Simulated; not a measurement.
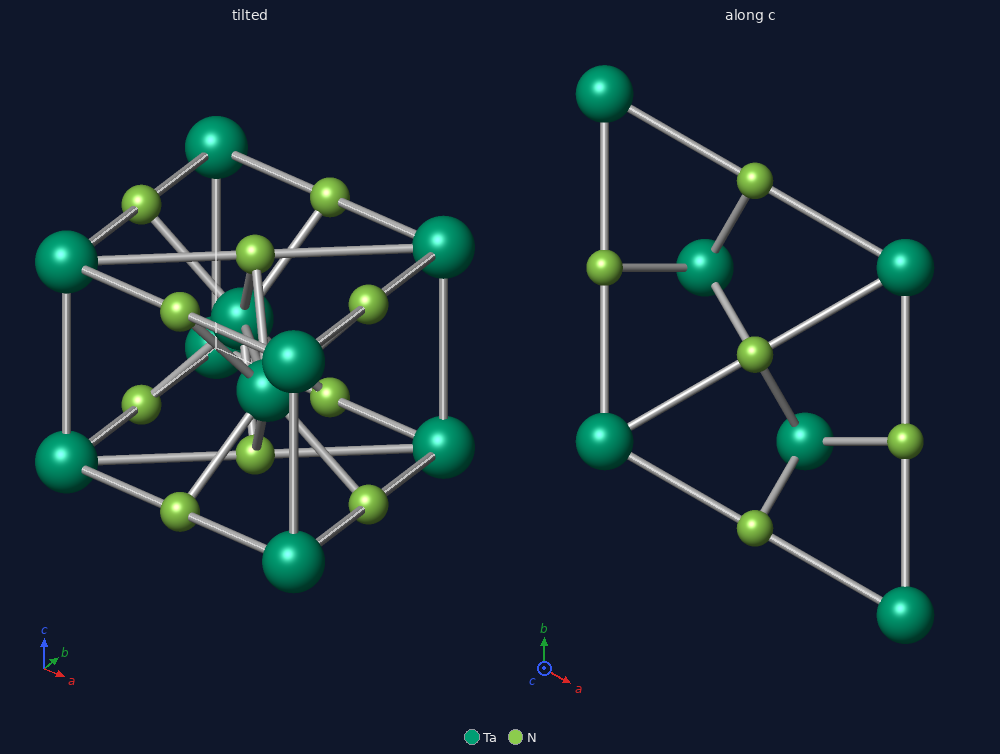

Structure drawing (ball-and-stick), viewed slightly off an axis and along the c axis. The lines enclose the conventional unit cell; boundary atoms appear with their images. Cell: a = 5.20 Å, b = 5.20 Å, c = 2.90 Å, α = 90.00°, β = 90.00°, γ = 120.00°.

The structure was taken from a structure as deposited in the Crystallography Open Database. Earlier steps of the study may have refined or changed the cell and positions. It was run through an electronic-structure code as a DFT input.

Q: In words:

A: Formula: TaN. The symmetry is that of P6/mmm (No. 191), on a primitive hexagonal lattice. There are 6 atoms in the cell: 3 Ta, 3 N. Numbers of contacts at bonding distance: Ta 8 to 11 (mean 10.0) and N 6. Some metal-metal contacts may not be counted.

Theory: DFT PBEsol, scalar-relativistic, plane waves, PAW. Numerical settings: plane waves to 420 eV, Brillouin-zone sampling on a 12×12×12 mesh, Gaussian smearing of 0.1 eV, no spin polarisation.

Q: Predict the gap.

A: No gap: in this calculation bands cross the Fermi level.

Q: Give the Bader charge of each element.

A: Ta +0.79 to +2.11 e; N -1.67 e.

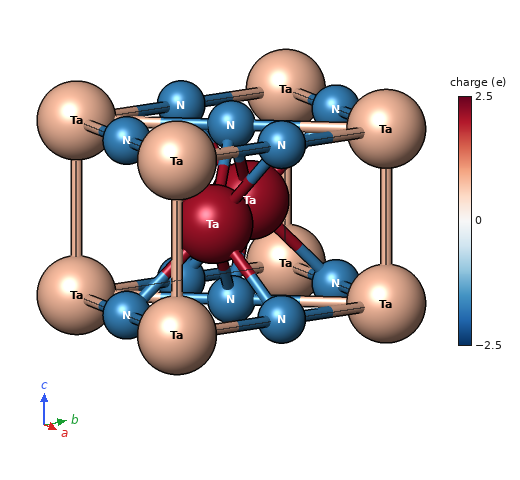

The atoms coloured by those charges. The run's cell of 6 atoms is drawn.

Q: Is this the optimised geometry for these settings?

A: Yes. All forces vanish to within 0.01 eV/Å. The pressure is 0.0 GPa, close to zero.

Timing: the PBEsol single point behind this (6 atoms in its input) took 78 s on one thread of AMD EPYC 9R45 (Zen 5), with a peak memory of 0.87 GiB. Command: `dft run input.yaml --threads 1 --pin off --max-ram 2560MiB --backend cpu --events-out ev --progress --plain --runs-dir out`. The host was shared, so the time is rough. The program was a development build.
